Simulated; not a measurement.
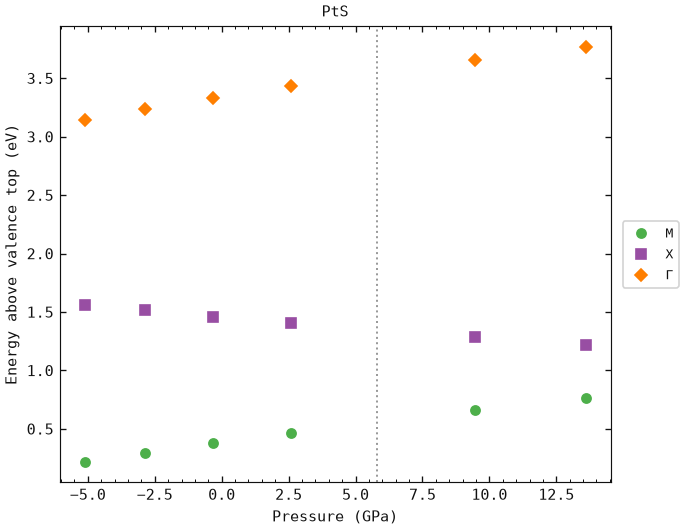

Lowest conduction level at each named k point, counted from the valence-band top at M. One run is left out (dotted line).

System: PtS, space group P4_2/mmc, 4 atoms in the cell. The cell is scaled at fixed shape and fractional positions. At 18.67 Å³/atom, a = 3.494 Å, c = 6.116 Å (tetragonal axes). Level of theory: PBE, built-in PAW, no spin polarisation, no spin-orbit coupling, 8×8×5 k mesh, 420 eV cutoff, Fermi-Dirac smearing of 0.05 eV.

| pressure | M (eV) | X (eV) | Γ (eV) | volume (Å³/atom) |
| --- | --- | --- | --- | --- |
| −5.1 GPa | 0.22 | 1.56 | 3.14 | 19.79 |
| −2.9 GPa | 0.29 | 1.51 | 3.24 | 19.42 |
| −0.3 GPa | 0.38 | 1.46 | 3.33 | 19.05 |
| 2.6 GPa | 0.46 | 1.41 | 3.44 | 18.67 |
| 9.5 GPa | 0.66 | 1.29 | 3.65 | 17.93 |
| 13.6 GPa | 0.76 | 1.22 | 3.77 | 17.55 |

### What does the missing run, at 5.8 GPa, give?

Fits through the other points give 0.55 eV at M (a straight line), 1.35 eV at X (a straight line) and 3.54 eV at Γ (a parabola). The run itself gives 0.56, 1.35 and 3.54 eV, within 0.01 eV of the estimates.

### Which of these conduction levels is lowest, and does that change?

The lowest is the one at M, over the whole range, so among these points the gap stays direct.

Spin-orbit coupling is left out, which matters for Pt. LDA, GGA and most meta-GGA functionals understate gaps. The cell comes from a database of computed structures, and whether it is the stable form of this composition wasn't checked.

Wall times with 4 atoms in the input: PBE single point (6 runs), 2.1 to 3 s each on 2 threads of Arm Neoverse V1; PBE band structure, 8.7 s on one thread of Intel Xeon at 2.3 GHz. Launch command of the longest: `dft run input.yaml --threads 1 --pin off --max-ram 3584MiB --backend cpu --events-out ev --progress --plain --runs-dir out`. This isn't a like-for-like benchmark. The hosts were shared with other jobs. The program was a development build.
